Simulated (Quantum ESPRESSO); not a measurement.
## Single-point calculation, with input and output: Cu

- system: Cu (Cmcm, 2 atoms in the cell)
- method: Kohn-Sham DFT of a periodic cell, PBEsol, GBRV 1.5 PBEsol, no spin polarisation (Quantum ESPRESSO 7.5)

The structure derives from a Materials Project entry.

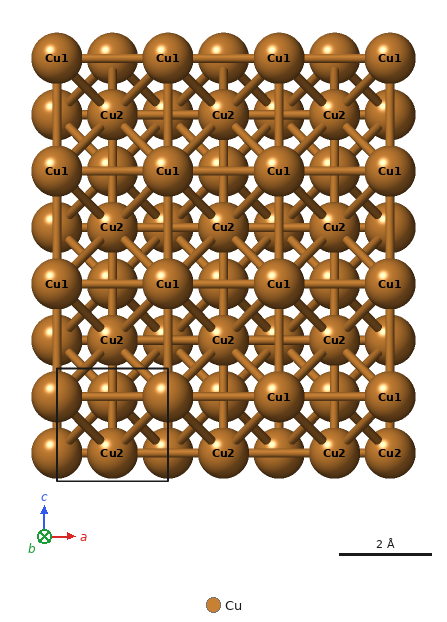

The structure as given in the input (ball-and-stick view of the cell 2 times as large as that of the calculation, set on its symmetry axes, repeated 3 × 1 × 4, along the b axis; atoms are numbered from 1 in the order of the input). An atom can appear more than once, as a periodic image. Near neighbours in the periodic cell (some may lie outside the picture): Cu has 10 Cu at 2.44 to 2.54 Å.

Results in brief

| quantity | value |
| --- | --- |
| outcome | converged |
| space group (tolerance 0.01 Å) | Cmcm (63) |
| electrons treated | 38 |
| free energy | −10979.8374 eV |
| Fermi energy | 15.574 eV |
| gap on the k-point mesh | none (metallic) |
| pressure | −1.50 GPa |
| hardware | 2 threads of Intel Xeon (Granite Rapids), 16 GiB of memory available, shared host |
| wall time | 57 s (CPU time 1.9 min) |
| peak memory | 0.3 GiB |

Input
```
&CONTROL
  calculation = 'scf'
  prefix = 'pwscf'
  outdir = './tmp'
  pseudo_dir = './pseudo'
  tstress = .true.
  disk_io = 'nowf'
/
&SYSTEM
  ibrav = 0
  nat = 2
  ntyp = 1
  ecutwfc = 56
  ecutrho = 448
  nbnd = 27
  occupations = 'smearing'
  smearing = 'fd'
  degauss = 0.00367493
/
&ELECTRONS
  conv_thr = 4d-10
  electron_maxstep = 120
  mixing_beta = 0.5
/
ATOMIC_SPECIES
Cu    63.5460 cu_pbesol_v1.2.uspp.F.UPF
CELL_PARAMETERS angstrom
   1.2184636900   -3.9763780104    0.0000000000
   1.2184636900    3.9763780104    0.0000000000
   0.0000000000    0.0000000000    2.4754955235
ATOMIC_POSITIONS crystal
Cu     0.8661333500    0.1338666500    0.7500000000
Cu     0.1338666500    0.8661333500    0.2500000000
K_POINTS automatic
11 11 11 0 0 0
```

Launch command:
```bash
OMP_NUM_THREADS=1 mpirun -n 2 pw.x -nk 2 -in pw.in > pw.out
```

The program's output
```
This program is part of the open-source Quantum ESPRESSO suite
     for quantum simulation of materials; please cite
         "P. Giannozzi et al., J. Phys.:Condens. Matter 21 395502 (2009);
         "P. Giannozzi et al., J. Phys.:Condens. Matter 29 465901 (2017);
         "P. Giannozzi et al., J. Chem. Phys. 152 154105 (2020);
          URL
     in publications or presentations arising from this work. More details at

     Message from routine setup:
     using ibrav=0 with symmetry is DISCOURAGED, use correct ibrav instead

     K-points division:     npool     =       2
     Subspace diagonalization in iterative solution of the eigenvalue problem:
     a serial algorithm will be used

     G-vector sticks info
     --------------------
     sticks:   dense  smooth     PW     G-vecs:    dense   smooth      PW
     Sum        1241     609    219                25915     9131    1911

     Using Slab Decomposition

     bravais-lattice index     =            0
     lattice parameter (alat)  =       7.8591  a.u.
     unit-cell volume          =     161.8784 (a.u.)^3
     number of atoms/cell      =            2
     number of atomic types    =            1
     number of electrons       =        38.00
     number of Kohn-Sham states=           27
     kinetic-energy cutoff     =      56.0000  Ry
     charge density cutoff     =     448.0000  Ry
     scf convergence threshold =      4.0E-10
     mixing beta               =       0.5000
     number of iterations used =            8  plain     mixing
     Exchange-correlation= SLA  PW   PSX  PSC
                           (   1   4  10   8   0   0   0)

     celldm(1)=   7.859134  celldm(2)=   0.000000  celldm(3)=   0.000000
     celldm(4)=   0.000000  celldm(5)=   0.000000  celldm(6)=   0.000000

     crystal axes: (cart. coord. in units of alat)
               a(1) = (   0.292979  -0.956119   0.000000 )
               a(2) = (   0.292979   0.956119   0.000000 )
               a(3) = (   0.000000   0.000000   0.595232 )

     reciprocal axes: (cart. coord. in units 2 pi/alat)
               b(1) = (  1.706606 -0.522948  0.000000 )
               b(2) = (  1.706606  0.522948 -0.000000 )
               b(3) = ( -0.000000  0.000000  1.680017 )

     PseudoPot. # 1 for Cu read from file:
     cu_pbesol_v1.2.uspp.F.UPF
     Pseudo is Ultrasoft + core correction, Zval = 19.0
     Generated by new atomic code, or converted to UPF format
     Using radial grid of  867 points,  6 beta functions with:
                l(1) =   0
                l(2) =   0
                l(3) =   1
                l(4) =   1
                l(5) =   2
                l(6) =   2
     Q(r) pseudized with  8 coefficients,  rinner =    1.150   1.150   1.150
                                                       1.150   1.150

     atomic species   valence    mass     pseudopotential
     Cu               19.00    63.54600     Cu( 1.00)

      8 Sym. Ops., with inversion, found ( 4 have fractional translation)

   Cartesian axes

     site n.     atom                  positions (alat units)
         1        Cu     tau(   1) = (   0.2929792  -0.7001340   0.4464241  )
         2        Cu     tau(   2) = (   0.2929792   0.7001340   0.1488080  )

     number of k points=   216  Fermi-Dirac smearing, width (Ry)=  0.0037

     Number of k-points >= 100: set verbosity='high' to print them.

     Dense  grid:    25915 G-vectors     FFT dimensions: (  54,  54,  32)

     Smooth grid:     9131 G-vectors     FFT dimensions: (  40,  40,  24)

     Check: negative core charge=   -0.000002

     Initial potential from superposition of free atoms

     starting charge      36.0000, renormalised to      38.0000
     Starting wfcs are   26 randomized atomic wfcs +    1 random wfcs

     Self-consistent Calculation

     iteration #  1     ecut=    56.00 Ry     beta= 0.50
     Davidson diagonalization with overlap
     ethr =  1.00E-02,  avg # of iterations =  5.9

     total energy              =    -801.08708125 Ry
     estimated scf accuracy    <      11.59974972 Ry

     iteration #  2     ecut=    56.00 Ry     beta= 0.50
     Davidson diagonalization with overlap
     ethr =  1.00E-02,  avg # of iterations =  3.0

     total energy              =    -805.83062025 Ry
     estimated scf accuracy    <      12.74248655 Ry

     iteration #  3     ecut=    56.00 Ry     beta= 0.50
     Davidson diagonalization with overlap
     ethr =  1.00E-02,  avg # of iterations =  2.0

     total energy              =    -807.02584052 Ry
     estimated scf accuracy    <       0.81127944 Ry

     iteration #  4     ecut=    56.00 Ry     beta= 0.50
     Davidson diagonalization with overlap
     ethr =  2.13E-03,  avg # of iterations =  1.1

     total energy              =    -807.07125284 Ry
     estimated scf accuracy    <       0.27252346 Ry

     iteration #  5     ecut=    56.00 Ry     beta= 0.50
     Davidson diagonalization with overlap
     ethr =  7.17E-04,  avg # of iterations =  1.3

     total energy              =    -806.95944866 Ry
     estimated scf accuracy    <       0.39471450 Ry

     iteration #  6     ecut=    56.00 Ry     beta= 0.50
     Davidson diagonalization with overlap
     ethr =  7.17E-04,  avg # of iterations =  2.0

     total energy              =    -806.99496125 Ry
     estimated scf accuracy    <       0.01112115 Ry

     iteration #  7     ecut=    56.00 Ry     beta= 0.50
     Davidson diagonalization with overlap
     ethr =  2.93E-05,  avg # of iterations =  4.2

     total energy              =    -806.99537335 Ry
     estimated scf accuracy    <       0.04349923 Ry

     iteration #  8     ecut=    56.00 Ry     beta= 0.50
     Davidson diagonalization with overlap
     ethr =  2.93E-05,  avg # of iterations =  2.0

     total energy              =    -807.00389293 Ry
     estimated scf accuracy    <       0.00045700 Ry

     iteration #  9     ecut=    56.00 Ry     beta= 0.50
     Davidson diagonalization with overlap
     ethr =  1.20E-06,  avg # of iterations =  3.9

     total energy              =    -807.00200919 Ry
     estimated scf accuracy    <       0.00817346 Ry

     iteration # 10     ecut=    56.00 Ry     beta= 0.50
     Davidson diagonalization with overlap
     ethr =  1.20E-06,  avg # of iterations =  3.1

     total energy              =    -807.00316842 Ry
     estimated scf accuracy    <       0.00000260 Ry

     iteration # 11     ecut=    56.00 Ry     beta= 0.50
     Davidson diagonalization with overlap
     ethr =  6.83E-09,  avg # of iterations =  3.0

     total energy              =    -807.00316367 Ry
     estimated scf accuracy    <       0.00002917 Ry

     iteration # 12     ecut=    56.00 Ry     beta= 0.50
     Davidson diagonalization with overlap
     ethr =  6.83E-09,  avg # of iterations =  2.5

     total energy              =    -807.00316574 Ry
     estimated scf accuracy    <       0.00000174 Ry

     iteration # 13     ecut=    56.00 Ry     beta= 0.50
     Davidson diagonalization with overlap
     ethr =  4.59E-09,  avg # of iterations =  1.0

     total energy              =    -807.00316590 Ry
     estimated scf accuracy    <       0.00000003 Ry

     iteration # 14     ecut=    56.00 Ry     beta= 0.50
     Davidson diagonalization with overlap
     ethr =  7.47E-11,  avg # of iterations =  2.1

     total energy              =    -807.00316593 Ry
     estimated scf accuracy    <       0.00000004 Ry

     iteration # 15     ecut=    56.00 Ry     beta= 0.50
     Davidson diagonalization with overlap
     ethr =  7.47E-11,  avg # of iterations =  1.0

     total energy              =    -807.00316592 Ry
     estimated scf accuracy    <       0.00000004 Ry

     iteration # 16     ecut=    56.00 Ry     beta= 0.50
     Davidson diagonalization with overlap
     ethr =  7.47E-11,  avg # of iterations =  2.0

     total energy              =    -807.00316592 Ry
     estimated scf accuracy    <          3.0E-09 Ry

     iteration # 17     ecut=    56.00 Ry     beta= 0.50
     Davidson diagonalization with overlap
     ethr =  8.02E-12,  avg # of iterations =  1.0

     End of self-consistent calculation

     Number of k-points >= 100: set verbosity='high' to print the bands.

     the Fermi energy is    15.5742 ev

!    total energy              =    -807.00316592 Ry
     estimated scf accuracy    <          1.7E-10 Ry
     smearing contrib. (-TS)   =      -0.00030698 Ry
     internal energy E=F+TS    =    -807.00285894 Ry

     The total energy is F=E-TS. E is the sum of the following terms:
     one-electron contribution =    -548.30351325 Ry
     hartree contribution      =     296.21741873 Ry
     xc contribution           =     -76.79911406 Ry
     ewald contribution        =    -478.11765037 Ry

     convergence has been achieved in  17 iterations

     Computing stress (Cartesian axis) and pressure

          total   stress  (Ry/bohr**3)                   (kbar)     P=      -15.05
  -0.00008401   0.00000000   0.00000000          -12.36        0.00        0.00
  -0.00000000  -0.00014708   0.00000000           -0.00      -21.64        0.00
   0.00000000   0.00000000  -0.00007577            0.00        0.00      -11.15

=------------------------------------------------------------------------------=
   JOB DONE.
=------------------------------------------------------------------------------=
```

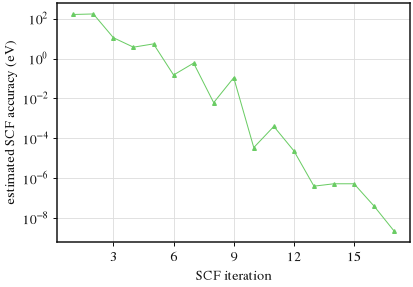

Convergence of the self-consistent field: estimated SCF accuracy against the iteration. The field takes 17 iterations in all.
